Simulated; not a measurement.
```
CELL_PARAMETERS angstrom
4.17264 0.00000 0.00000
-2.08632 3.61361 0.00000
0.00000 0.00000 20.84847
ATOMIC_POSITIONS crystal
K 0.66667 0.33333 0.83333
K 0.00000 0.00000 0.50000
K 0.33333 0.66667 0.16667
Na 0.66667 0.33333 0.33333
Na 0.33333 0.66667 0.66667
Na 0.00000 0.00000 0.00000
Cl 0.00000 0.00000 0.74047
Cl 0.66667 0.33333 0.07380
Cl 0.33333 0.66667 0.40713
Cl 0.66667 0.33333 0.59287
Cl 0.33333 0.66667 0.92620
Cl 0.00000 0.00000 0.25953
```

Space group R-3m. The cell comes from a database of computed structures, not from a measurement.

These are results of an electronic-structure code, DFT PBE, scalar-relativistic, plane waves, PAW, not measurements.

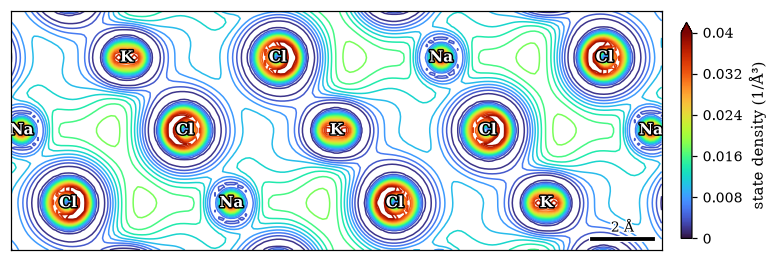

KNaCl$_{2}$. Density of the Kohn–Sham states from +5.1 to +5.7 eV about the valence-band maximum (the bottom of the conduction band), scaled to one electron a cell: a map on the (110) plane of the conventional cell.

The plotted fields are those of the smooth pseudo-waves, so they aren't physical inside the PAW spheres.

Q: Describe these states.

A: Projected on a minimal set of atomic orbitals (Löwdin), they are K 4s (45 %), Na 3s (30 %) and Cl 3s (20 %).
In space (atomic cells sized by Bader volumes) the density divides as Cl about 75 %, K about 20 % and Na about 10 %. The two measures disagree here: the projection uses a minimal set of atomic orbitals, while the spatial cells share out diffuse density by volume.

Of two timed runs behind this (inputs of 4 atoms), the shorter needed 22 s of wall time and the longer 37 s, on one thread of Arm Neoverse V1. Launch command: `dft run input.yaml --threads 1 --pin off --max-ram 2560MiB --backend cpu --events-out ev --progress --plain --runs-dir out`. The hosts were shared, and the program was a development build.
